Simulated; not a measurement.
Input file:

```
crystal:
  lattice:
    - [4.6255804284, 0.0, 0.0]
    - [0.0, 4.6255804284, 0.0]
    - [0.0, 0.0, 24.8123378634]
  atoms:
    - { symbol: Sn, position: [0.0, 0.0, 0.3022689777] }
    - { symbol: Sn, position: [0.5, 0.0, 0.3681793185] }
    - { symbol: Sn, position: [0.5, 0.5, 0.4340896592] }
    - { symbol: Sn, position: [0.0, 0.5, 0.5] }
    - { symbol: Sn, position: [0.0, 0.0, 0.5659103408] }
    - { symbol: Sn, position: [0.5, 0.0, 0.6318206815] }
    - { symbol: Sn, position: [0.5, 0.5, 0.6977310223] }
basis:
  ecutwfc: 420
kpoints:
  mp_grid: { grid: [8, 8, 1] }
hamiltonian:
  xc: pbe
scf:
  occupations: { method: gaussian, width: 0.1 }
output:
  forces: true
  stress: true
  eigenvalues: true
  write_density: true
  write_potential: true
  elf: true
  volumetric_format: npy
efield:
  axis: 3
  dipole_correction: true
  ramp_width: 0.04
```

Command:

```sh
dft run input.yaml --threads 1 --pin off --max-ram 2560MiB --backend cpu --events-out ev --progress --plain --runs-dir out
```

Not relaxed (largest force component 0.4 eV/Å).

Level of theory: DFT PBE, scalar-relativistic, plane waves, PAW.

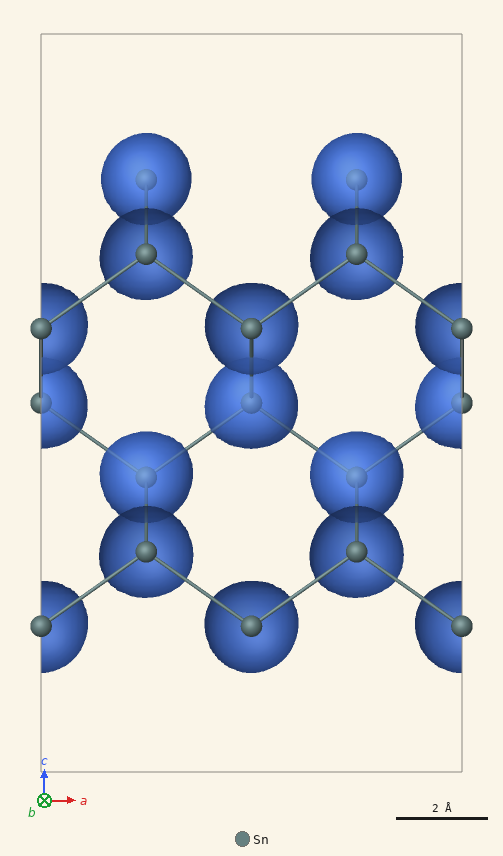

Sn (slab). Isosurface of the valence charge density (pseudo) at 0.5 e/Å³ (blue), seen along the b axis. Sticks mark near contacts.

**What does this surface tell about the bonding?**

At this value the density breaks into separate islands; it holds about 75 % of the electrons treated as valence (semicore included). It bridges none of the near contacts. It is pinched off along the shortest Sn–Sn (2.83 Å) contacts. On the grid the lowest density along these lines, outside the cores, is 0.35 e/Å³ (Sn–Sn, 2.83 Å).

**Does the calculation give a band gap?**

It has no gap at the Fermi level in this calculation.

Run time: the PBE single point behind this (7 atoms in its input) took 41 s of wall time on one thread of Intel Xeon 6975P-C (Granite Rapids), with a peak memory of 0.9 GiB. The host was shared, and the program was a development build.
